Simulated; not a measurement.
**Si3Bi4O12: density, localisation and related maps**

```yaml
crystal:
  lattice:
    - [-5.15000, 5.15000, 5.15000]
    - [5.15000, -5.15000, 5.15000]
    - [5.15000, 5.15000, -5.15000]
  atoms:
    - { symbol: Si, position: [0.25000, 0.62500, 0.37500] }
    - { symbol: Si, position: [0.37500, 0.25000, 0.62500] }
    - { symbol: Si, position: [0.75000, 0.87500, 0.12500] }
    - { symbol: Si, position: [0.12500, 0.75000, 0.87500] }
    - { symbol: Si, position: [0.62500, 0.37500, 0.25000] }
    - { symbol: Si, position: [0.87500, 0.12500, 0.75000] }
    - { symbol: Bi, position: [0.17140, 0.17140, 0.17140] }
    - { symbol: Bi, position: [0.82860, 0.50000, 0.00000] }
    - { symbol: Bi, position: [0.50000, 0.00000, 0.32860] }
    - { symbol: Bi, position: [0.00000, 0.82860, 0.50000] }
    - { symbol: Bi, position: [0.32860, 0.50000, 0.00000] }
    - { symbol: Bi, position: [0.67140, 0.67140, 0.67140] }
    - { symbol: Bi, position: [0.00000, 0.32860, 0.50000] }
    - { symbol: Bi, position: [0.50000, 0.00000, 0.82860] }
    - { symbol: O, position: [0.42100, 0.34820, 0.19420] }
    - { symbol: O, position: [0.65180, 0.34600, 0.07280] }
    - { symbol: O, position: [0.65400, 0.22680, 0.30580] }
    - { symbol: O, position: [0.77320, 0.57900, 0.42720] }
    - { symbol: O, position: [0.07900, 0.27320, 0.92720] }
    - { symbol: O, position: [0.84820, 0.92100, 0.69420] }
    - { symbol: O, position: [0.84600, 0.15180, 0.57280] }
    - { symbol: O, position: [0.72680, 0.15400, 0.80580] }
    - { symbol: O, position: [0.19420, 0.42100, 0.34820] }
    - { symbol: O, position: [0.07280, 0.65180, 0.34600] }
    - { symbol: O, position: [0.30580, 0.65400, 0.22680] }
    - { symbol: O, position: [0.42720, 0.77320, 0.57900] }
    - { symbol: O, position: [0.92720, 0.07900, 0.27320] }
    - { symbol: O, position: [0.69420, 0.84820, 0.92100] }
    - { symbol: O, position: [0.57280, 0.84600, 0.15180] }
    - { symbol: O, position: [0.80580, 0.72680, 0.15400] }
    - { symbol: O, position: [0.57900, 0.42720, 0.77320] }
    - { symbol: O, position: [0.34820, 0.19420, 0.42100] }
    - { symbol: O, position: [0.34600, 0.07280, 0.65180] }
    - { symbol: O, position: [0.22680, 0.30580, 0.65400] }
    - { symbol: O, position: [0.92100, 0.69420, 0.84820] }
    - { symbol: O, position: [0.15180, 0.57280, 0.84600] }
    - { symbol: O, position: [0.15400, 0.80580, 0.72680] }
    - { symbol: O, position: [0.27320, 0.92720, 0.07900] }
```

Space group I-43d; not relaxed (largest force 0.8 eV/Å); computed pressure about 7 GPa in this cell.

Computed with DFT, PBE, plane-wave PAW, default files, scalar-relativistic.

Core electrons are frozen (PAW), and the valence fields are smoothed inside the atomic spheres.

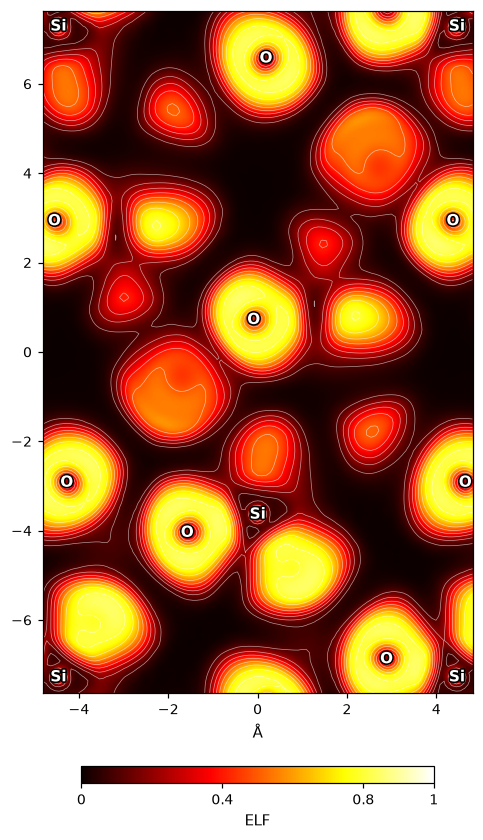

Figure 1. ELF on the (110) plane of the calculation cell.

### Read the bonding off the picture.

The plane passes through Si and O nuclei.
Atoms just off the plane (Si, 0.5 Å away, Bi, 0.7 Å away and O, 0.5 Å away) can leave unmarked features too.
Si–O (1.63 Å): the ELF peaks at about 0.85 between the atoms: a polar covalent bond.
The ELF also peaks beside O, away from the bonds: lone-pair regions.

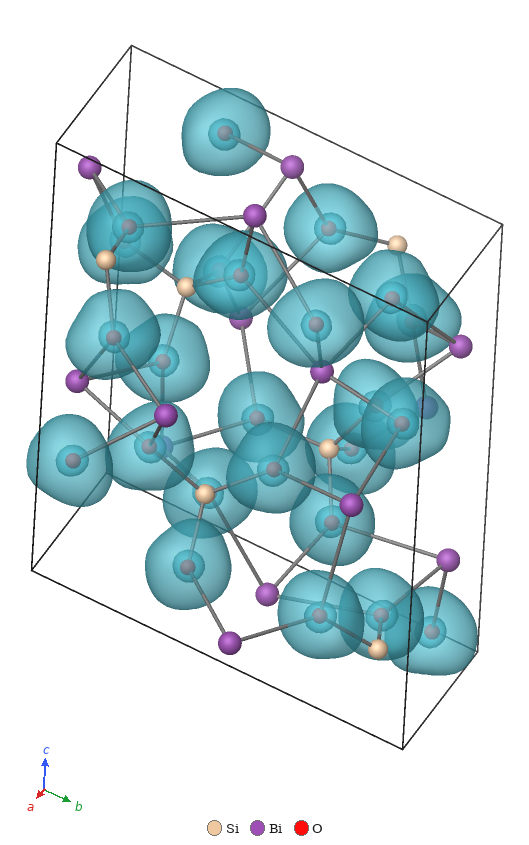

Figure 2. Isosurface of the ELF at 0.65 (cyan), seen slightly off an axis. Core shells and regions of very low density are left out. Sticks mark near contacts.

### Describe the localisation domains.

At this value the surface marks out 24 regions on O in which the atom's valence shell and bonds are merged, counted in one cell of 38 atoms. Any copies at cell faces, edges or corners count once. Profiles from the grid: Bi–O (2.15 Å): the ELF peaks at about 0.80 in the valence shell of O, 0.6 Å from its nucleus, and drops to about 0.25 between the two atoms (no shared electron pair shows on this line).

### Does the calculation make it a metal, or give it a gap?

It is gapped, with a Kohn–Sham gap of 4.2 eV on the k-point mesh, an upper bound to the gap of this method.

The run behind this (38 atoms in its input) took 4.9 min on one thread of Arm Neoverse N1, with a peak memory of 1.3 GiB. The command was `dft run input.yaml --threads 1 --pin off --max-ram 3072MiB --backend cpu --events-out ev --progress --plain --runs-dir out`. The host was shared, so the time is rough. The program was a development build.
